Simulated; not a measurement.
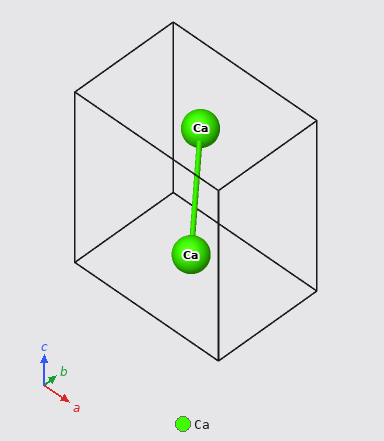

Structure drawing (ball-and-stick), viewed slightly off an axis. The parallelepiped is the conventional unit cell.

Contacts drawn as bonds: Ca–Ca up to 4.29 Å (cut-off distances).

**How many atoms does the cell contain?**

2 (calcium), counting shared atoms by their share.

**Give the crystal system and centring.**

Primitive monoclinic.

**State the space group and its number.**

P2_1/m (No. 11), with Ca on 2e.

**Describe the connectivity.**

The bonds build a three-dimensional framework.

The structure was taken from a measured structure from the Crystallography Open Database. The cell was then strained or its atoms displaced on purpose. A calculation with the program used it as input.

The run behind this (2 atoms in its input) needed 7 s on one thread of Intel Xeon 6975P-C (Granite Rapids), with a peak memory of 0.58 GiB. The host was shared, so the time is rough. The program was a development build.
